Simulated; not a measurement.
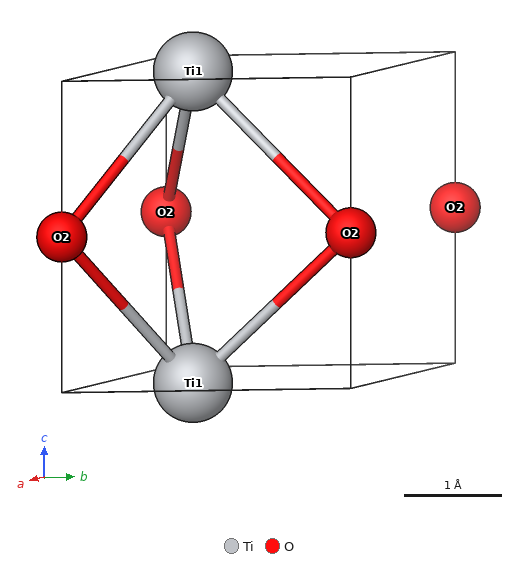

Figure 1. The input geometry of run 1 (ball-and-stick view of the cell of the calculation, seen at an oblique angle; atoms are numbered from 1 in the order of the input). Near neighbours in the crystal (not all of them lie inside the picture): Ti has 6 O at 2.38 Å; O has 6 Ti at 2.38 Å.

**What a change does: single-point calculation on TiO**

System: TiO (P-6m2, 2 atoms in the cell).
Method of run 1: DFT PBEsol, scalar-relativistic, plane waves, PAW, no spin polarisation.

The structure derives from an entry of the Crystallography Open Database. Text and figures count atoms from 1; the logs count them from 0 in places.

## The input, run 1
```yaml
crystal:
  lattice:
    - [3.0309987015, 0.0, 0.0]
    - [-1.5154993507, 2.6249218743, 0.0]
    - [0.0, 0.0, 3.2377]
  atoms:
    - { symbol: Ti, position: [0.6666666667, 0.3333333333, 0.0] }
    - { symbol: O, position: [0.0, 0.0, 0.5] }
basis:
  ecutwfc: 420
kpoints:
  mp_grid: { grid: [18, 18, 14] }
hamiltonian:
  xc: pbesol
scf:
  occupations: { method: gaussian, width: 0.15 }
output:
  forces: true
  stress: true
  eigenvalues: true
```

Command:
```bash
dft run input.yaml --threads 1 --pin off --max-ram 2560MiB --backend cpu --events-out ev --progress --plain --runs-dir out
```

Hardware: 1 thread of Intel Xeon @ 2.50GHz (Skylake/Cascade Lake), 189 GiB of memory available, shared host.

## Output, shortened to warnings, some set-up lines, iterations and results (run 1)
```
Basis set: ecut = 420 eV, 503 PW (Γ), exchange–correlation on 48×48×48 points (8 copies of the dense FFT grid, shifted against one another)
Symmetry: 12 space group operations
k-points: 296 of 4536 (time reversal used)
Initial density: superposition of atomic densities (neutral atoms: chi_scale 0, normalization atom), corrected by the library's trained network
[...]
SCF iter   1: F=—  HF=-3036.189662 eV  |F-HF|=—  |Δ(HF+E_count)|=         —  Δρ=1.76e-2  dr2=5.93e-2  ethr=1.77e-3  ⟨swp⟩=4.3  Hψ=16446  notcnv=0
SCF iter   2: F=—  HF=-3036.175792 eV  |F-HF|=—  |Δ(HF+E_count)|=   1.39e-2  Δρ=6.56e-3  dr2=9.31e-3  ethr=3.29e-4  ⟨swp⟩=2.1  Hψ=7448  notcnv=0
SCF iter   3: F=—  HF=-3036.174059 eV  |F-HF|=—  |Δ(HF+E_count)|=   1.73e-3  Δρ=1.05e-3  dr2=2.22e-4  ethr=5.17e-5  ⟨swp⟩=2.1  Hψ=5040  notcnv=0
SCF iter   4: F=—  HF=-3036.174063 eV  |F-HF|=—  |Δ(HF+E_count)|=   3.68e-6  Δρ=1.23e-4  dr2=2.73e-6  ethr=1.23e-6  ⟨swp⟩=2.0  Hψ=4991  notcnv=0
SCF iter   5: F=—  HF=-3036.174060 eV  |F-HF|=—  |Δ(HF+E_count)|=   3.13e-6  Δρ=1.73e-5  dr2=3.53e-8  ethr=1.52e-8  ⟨swp⟩=2.9  Hψ=6473  notcnv=0
SCF iter   6: F=-3036.174060 eV  HF=-3036.174060 eV  |F-HF|=3.82e-11  |Δ(HF+E_count)|=   3.93e-8  Δρ=2.24e-6  dr2=5.41e-10  ethr=1.96e-10  ⟨swp⟩=2.0  Hψ=12225  notcnv=0
SCF 1 converged in 6 iterations: F = -3036.174060 eV  dr2 = 5.41e-10
SCF converged after 6 iterations
Free energy (F): -3036.174060 eV
Harris-Foulkes:  -3036.174060 eV  (|F-HF|=3.82e-11)
Internal energy: -3036.173076 eV  (E = F + TS)
E sigma→0 (E₀):  -3036.173568 eV
Entropy (-TS):   -0.000984 eV (-0.492 meV/atom)
Fermi energy:    11.670037 eV
--- Per-component energies (eV) ---
  E_band       = -180.326485
  E_kinetic    = 437.855027
  E_local      = -1106.065093  (includes V_loc(G=0)·N_el)
  E_nonlocal   = 57.265279
  E_hartree    = 423.190676
  E_xc         = -167.194671
  E_vxc        = -211.897562  (∫ρ·V_xc dr)
  E_paw        = -1173.230640  (= ΣΔE_a)
  E_vpaw       = -203.868319  (= ΣTr[D̂ρ^β])
  E_aug_tail   = 0.002430  (compensation charges beyond the density's cutoff)
  E_ewald      = -1508.170757
  E_core_change = 0.174672  (= ΣΔE_core)
  E_smearing   = -0.000984  (= −TS)
  E_closure    = 0.000000  (closes the sum)
  Σ components = -3036.174060   (vs F -3036.174060, Δ=0.00e0)
--- Forces (eV/Å), atoms counted from 1 ---
  atom   1  Ti    -0.00000000     0.00000000     0.00000000
  atom   2  O      0.00000000    -0.00000000     0.00000000
  max |Σ_I F_I| component: 1.06e-16 eV/Å
--- Stress (GPa, compression-positive) ---
      -33.743969       0.000000       0.000000
        0.000000     -33.743969       0.000000
        0.000000       0.000000     -53.702817
  P = ⅓ Tr σ = -40.3969 GPa (-403.969 kbar)
```

For run 2 the input was changed thus:
```diff
+  xc_grid: 3
+  hubbard: { sites: [{ species: Ti, l: d, u_eff: 3.0 }], double_counting: fll }
```

Predict how the results change.

The total energies belong to different models, so their difference says nothing on which is more stable or more accurate. The pressure goes from −40.40 to −37.53 GPa. The SCF takes 10 iterations against 6. On the same kind of shared host run 2 took about 2.8 times as long. The two runs start from different initial densities, which also moves the count.

## Output, shortened to warnings, some set-up lines, iterations and results (run 2)
```
Basis set: ecut = 420 eV, 503 PW (Γ), exchange–correlation on 72×72×72 points (27 copies of the dense FFT grid, shifted against one another)
Symmetry: 12 space group operations
k-points: 296 of 4536 (time reversal used)
Initial density: superposition of atomic densities (chi_scale 0.1, normalization cell, long waves kept (reshape's long-wave potential 0.00 eV rms))
[...]
SCF iter   1: F=—  HF=-3033.896418 eV  |F-HF|=—  |Δ(HF+E_count)|=         —  Δρ=1.31e-1  dr2=4.43e0  ethr=3.10e-3  ⟨swp⟩=4.4  Hψ=16468  notcnv=0
SCF iter   2: F=—  HF=-3033.473028 eV  |F-HF|=—  |Δ(HF+E_count)|=   4.23e-1  Δρ=5.43e-2  dr2=6.27e-1  ethr=3.10e-3  ⟨swp⟩=2.1  Hψ=8901  notcnv=0
SCF iter   3: F=—  HF=-3033.401712 eV  |F-HF|=—  |Δ(HF+E_count)|=   7.13e-2  Δρ=1.64e-2  dr2=3.67e-2  ethr=3.10e-3  ⟨swp⟩=2.3  Hψ=7761  notcnv=0
SCF iter   4: F=—  HF=-3033.454595 eV  |F-HF|=—  |Δ(HF+E_count)|=   5.29e-2  Δρ=6.49e-3  dr2=6.64e-3  ethr=2.04e-4  ⟨swp⟩=2.0  Hψ=6523  notcnv=0
SCF iter   5: F=—  HF=-3033.458258 eV  |F-HF|=—  |Δ(HF+E_count)|=   3.66e-3  Δρ=2.33e-3  dr2=1.30e-3  ethr=3.69e-5  ⟨swp⟩=2.1  Hψ=5091  notcnv=0
SCF iter   6: F=—  HF=-3033.458340 eV  |F-HF|=—  |Δ(HF+E_count)|=   8.25e-5  Δρ=8.84e-4  dr2=2.24e-4  ethr=7.25e-6  ⟨swp⟩=2.0  Hψ=5052  notcnv=0
SCF iter   7: F=—  HF=-3033.458306 eV  |F-HF|=—  |Δ(HF+E_count)|=   3.47e-5  Δρ=1.81e-4  dr2=9.17e-6  ethr=1.25e-6  ⟨swp⟩=3.0  Hψ=6280  notcnv=0
SCF iter   8: F=—  HF=-3033.458309 eV  |F-HF|=—  |Δ(HF+E_count)|=   3.61e-6  Δρ=7.26e-5  dr2=1.76e-6  ethr=5.10e-8  ⟨swp⟩=2.0  Hψ=6260  notcnv=0
SCF iter   9: F=—  HF=-3033.458309 eV  |F-HF|=—  |Δ(HF+E_count)|=   3.33e-7  Δρ=1.78e-5  dr2=1.07e-7  ethr=9.78e-9  ⟨swp⟩=1.9  Hψ=4233  notcnv=0
SCF iter  10: F=-3033.458309 eV  HF=-3033.458309 eV  |F-HF|=7.55e-11  |Δ(HF+E_count)|=   1.64e-8  Δρ=1.07e-6  dr2=1.61e-10  ethr=5.56e-10  ⟨swp⟩=3.9  Hψ=10903  notcnv=0
SCF 1 converged in 10 iterations: F = -3033.458309 eV  dr2 = 1.61e-10
SCF converged after 10 iterations
Free energy (F): -3033.458309 eV
Harris-Foulkes:  -3033.458309 eV  (|F-HF|=7.55e-11)
Internal energy: -3033.457329 eV  (E = F + TS)
E sigma→0 (E₀):  -3033.457819 eV
Entropy (-TS):   -0.000979 eV (-0.490 meV/atom)
Fermi energy:    11.925981 eV
--- Per-component energies (eV) ---
  E_band       = -179.961807
  E_kinetic    = 437.836497
  E_local      = -1104.285784  (includes V_loc(G=0)·N_el)
  E_nonlocal   = 56.725670
  E_hartree    = 421.875151
  E_xc         = -167.336191
  E_vxc        = -212.076649  (∫ρ·V_xc dr)
  E_hubbard    = 2.658881  (on-site DFT+U / exact-exchange correction)
  E_vhub       = 1.437951  (the Hubbard potential's part of the band-sum identity)
  E_paw        = -1172.937911  (= ΣΔE_a)
  E_vpaw       = -203.351937  (= ΣTr[D̂ρ^β])
  E_aug_tail   = 0.002443  (compensation charges beyond the density's cutoff)
  E_ewald      = -1508.170757
  E_core_change = 0.174672  (= ΣΔE_core)
  E_smearing   = -0.000979  (= −TS)
  E_closure    = -0.000000  (closes the sum)
  Σ components = -3033.458309   (vs F -3033.458309, Δ=0.00e0)
--- Forces (eV/Å), atoms counted from 1 ---
  atom   1  Ti    -0.00000000     0.00000000     0.00000000
  atom   2  O      0.00000000    -0.00000000     0.00000000
  max |Σ_I F_I| component: 4.63e-17 eV/Å
--- Stress (GPa, compression-positive) ---
      -30.388427       0.000000       0.000000
        0.000000     -30.388427       0.000000
        0.000000       0.000000     -51.807785
  P = ⅓ Tr σ = -37.5282 GPa (-375.282 kbar)
Occupation matrices written to [file]
```

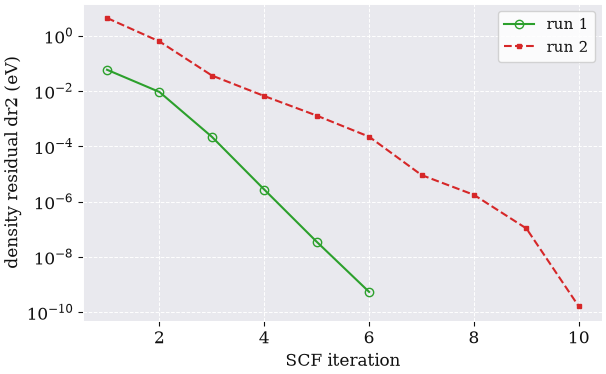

Figure 2. Convergence of the two runs: density residual dr2 against the SCF iteration. Run 1 takes 6 iterations in all, and run 2 takes 10.

## The two runs side by side

| quantity | run 1 | run 2 |
| --- | --- | --- |
| outcome | converged | converged |
| free energy per atom (eV) | −1518.0870 | −1516.7292 |
| energy per atom, smearing taken to zero (eV) | −1518.0868 | −1516.7289 |
| gap on the mesh (eV) | 0.00 | 0.00 |
| pressure (GPa) | −40.40 | −37.53 |
| largest force (eV/Å) | 0.000 | 0.000 |
| SCF iterations | 6 | 10 |
| irreducible k-points | 296 | 296 |
| plane waves at Γ | 503 | 503 |
| wall time (shared host) | 12 s | 33 s |

For run 1: The cell is under a tension of 40 GPa at this level, so it is not at its equilibrium volume. For run 2: The cell is under a tension of 38 GPa at this level, so it is not at its equilibrium volume.
